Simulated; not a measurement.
# MoS2: what the fields show

```cif
data_structure
_symmetry_space_group_name_H-M 'P 1'
_symmetry_Int_Tables_number 1
_cell_length_a 3.1290
_cell_length_b 28.3873
_cell_length_c 3.1847
_cell_angle_alpha 90.000
_cell_angle_beta 118.271
_cell_angle_gamma 90.000
_cell_volume 249.13
loop_
_atom_site_label
_atom_site_type_symbol
_atom_site_fract_x
_atom_site_fract_y
_atom_site_fract_z
_atom_site_occupancy
Mo1 Mo 0.33345 0.26061 0.66568 1
Mo2 Mo 0.33345 0.73939 0.66568 1
Mo3 Mo 0.66617 0.00000 0.33774 1
S1 S 0.66717 0.20557 0.32869 1
S2 S 0.66717 0.68434 0.32869 1
S3 S 0.33246 0.94495 0.67473 1
S4 S 0.66717 0.31566 0.32869 1
S5 S 0.66717 0.79443 0.32869 1
S6 S 0.33246 0.05505 0.67473 1
```

Space group Pm; a cell that goes back to a database of computed crystals (as listed there, or changed since), not necessarily the ambient phase.

Level of theory: Kohn-Sham DFT of a periodic cell, PBE, built-in PAW.

The density is the valence pseudo-density of a PAW calculation; it isn't the true density close to the nuclei.

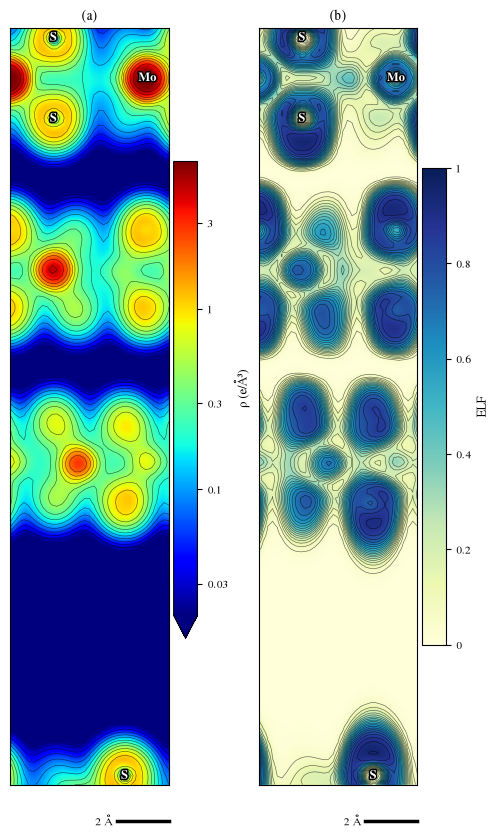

Figure 1. (a) valence pseudo-density; (b) ELF on the (111) plane of the conventional cell.

Q: Describe what can be read from this map.

A:
- The section cuts through Mo and S sites.
- Atoms just off the plane (Mo, 0.5 Å away and S, 0.4 Å away) can leave unmarked features too.
- The density dies away to nearly zero in the voids.
- The features right at Mo lie inside the PAW spheres, where the map follows smoothed inner orbitals and isn't to be read closely.

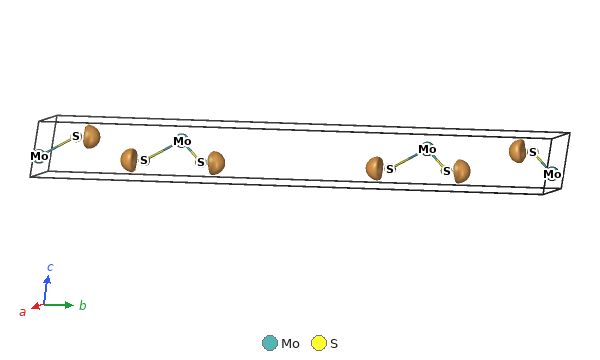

Figure 2. Isosurface of the electron localisation function at 0.9 (orange), seen slightly off an axis. Only the valence region is drawn (cores and ρ < 0.01 e/Å³ removed). Sticks mark near contacts.

Q: Describe the localisation domains.

A: The surface consists of six lobes on S, pointing away from the bonds (lone pairs), counted in one cell of 9 atoms. Any copies at cell faces, edges or corners count once. Profiles from the grid: Mo–S (2.40 Å): the ELF peaks at about 0.85 in the valence shell of S, 0.8 Å from its nucleus, and is about 0.45 at the midpoint.

Q: Does the calculation give a band gap?

A: It is gapped, with a Kohn–Sham gap of 1.7 eV at the computed k-points, an upper bound to the gap of this method.

Timing: the PBE relaxation behind this (9 atoms in its input) took 30 s of wall time on 4 threads of AMD EPYC 9R45 (Zen 5), with a peak memory of 0.78 GiB. The command was `dft run input.yaml --threads 4 --pin off --max-ram 11264MiB --backend cpu --events-out ev --progress --plain --runs-dir out`. The host was shared, and the program was a development build.
